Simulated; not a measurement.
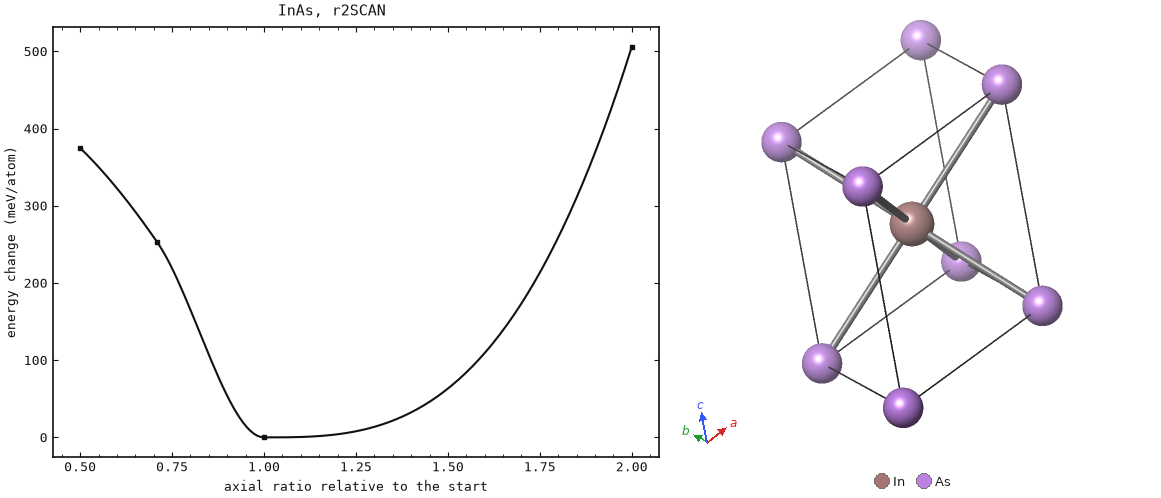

The picture above shows the energy change against relative axial ratio for InAs, space group Fm-3m (No. 225). The cell is drawn beside the plot.

The given structure:
```xyz
2
Lattice="0.0000 2.8773 2.8773 2.8773 0.0000 2.8773 2.8773 2.8773 0.0000" Properties=species:S:1:pos:R:3 pbc="T T T"
In    2.8773    2.8773    2.8773
As    0.0000    0.0000    0.0000
```

How it was computed, with an electronic-structure code: deformation of a crystal at fixed volume, lengths along the axis scaled against those across it, fractional coordinates fixed, by plane-wave density functional theory with PAW datasets, free energies less that of the undisturbed cell; scalar-relativistic. Level: r2SCAN, no spin polarisation.

- wave cutoff: 500 eV
- k mesh: 16×16×16
- occupations: Gaussian
- smearing width: 0.15 eV
- k shift: (0, 0, 0) (mesh steps)
- start: as given
- path: trigonal
- axis direction: (0.5774, 0.5774, 0.5774) (Cartesian unit vector)

**Where does the curve of the energy change have its lowest point?**

The lowest computed point is at relative axial ratio 1.00 (0 meV/atom).

Note: reference crystal is not relaxed.

Time and hardware: 4 of the runs behind this (r2SCAN single point; inputs of 2 atoms) took 4.8 to 14 s of wall time each, on one thread (processor not recorded). The program was a development build.
